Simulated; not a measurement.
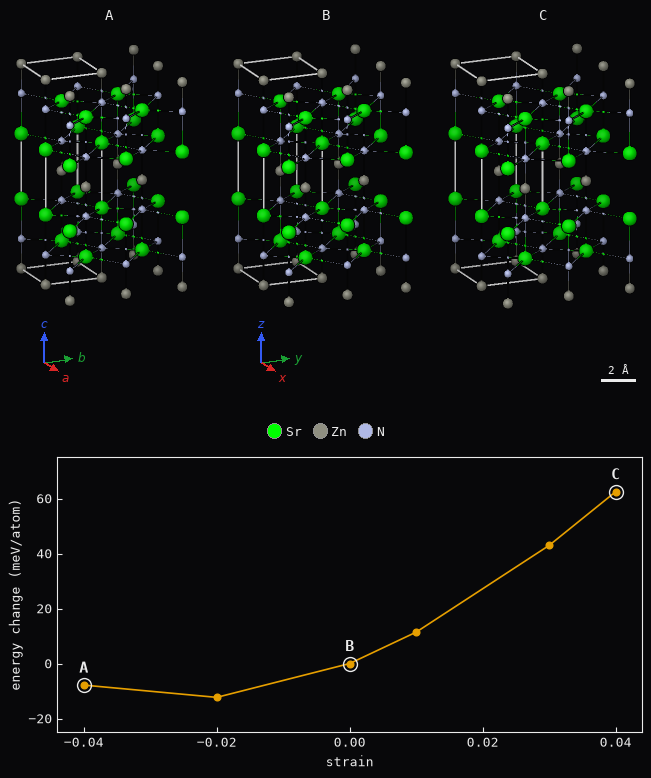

A scan of solid Sr2ZnN2 (I4/mmm): the cell is strained equally along x and y, with the atoms kept at their fractional coordinates. x, y and z are the Cartesian axes of the input. The lettered frames are marked on the plot. A ball-and-stick model of the conventional cell (2 times the calculation's cell), repeated 2 × 2 × 1 with one cell outlined, seen slightly off an axis. Lengths and directions refer to the drawn axes.

Theory: DFT LDA, scalar-relativistic, plane waves, PAW. Set-up: plane-wave cutoff 420 eV; k-point mesh 10 × 10 × 10; occupations gaussian; smearing width 0.05 eV; no spin polarisation. Energies (free energies at the smearing named) are counted from the cell as listed in its source, which wasn't relaxed.

**Read off the main features of the energy profile.**

The lowest computed point lies at the strain −0.02 (−12.3 meV/atom). The end points stand at −7.8 meV/atom (−0.04) and 62.5 meV/atom (0.04). The unrelaxed reference is under a pressure of −6.2 GPa, which tilts the curve. The distortion keeps the space group I4/mmm. At the strain −0.04 the cell of the drawing goes a 3.857 → 3.703 Å, b 3.857 → 3.703 Å.

Run times: 6 of the runs behind this (LDA single point; inputs of 5 atoms) needed 14 to 18 s of wall time each (median 17 s), on one thread (processor not recorded). The program was a development build.
